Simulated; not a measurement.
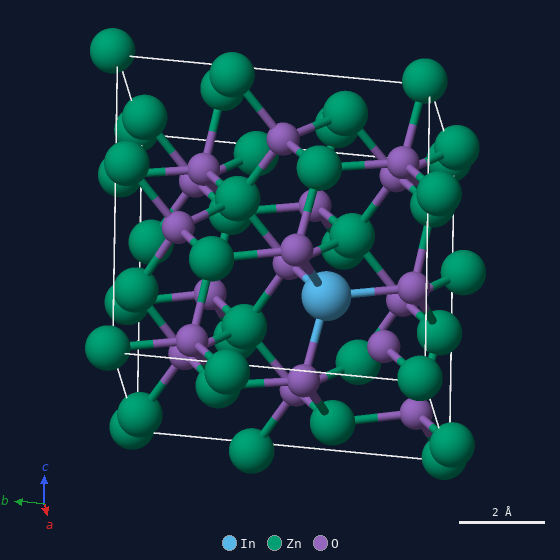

Structure drawing (ball-and-stick), viewed from a general direction. The wireframe shows the supercell. The host is ZnO, in a cell of 36 sites, and the cell carries a charge of +1.

Q: What defect is present?

A: Indium on a zinc site (a substitutional impurity). It is bonded to four O in a tetrahedral arrangement at about 2.1 Å.

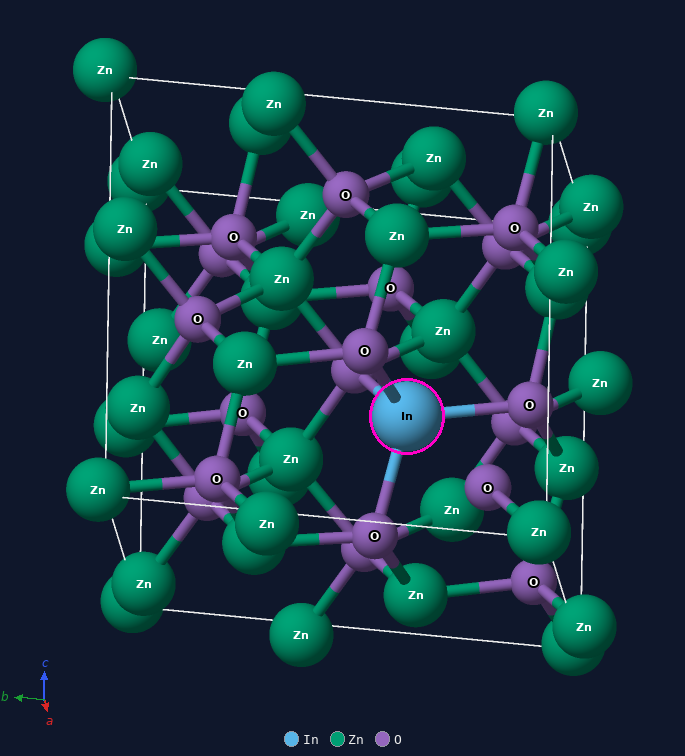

The same cell with a ring at the defect's site.

The atoms were relaxed in the host's cell with DFT PBE, scalar-relativistic, plane waves, PAW.

Time and hardware: the PBE relaxation behind this (36 atoms in its input) needed 22 s of wall time on 8 threads of Arm Neoverse V1, with a peak memory of 1.3 GiB. The machine was shared with other jobs. The program was a development build.
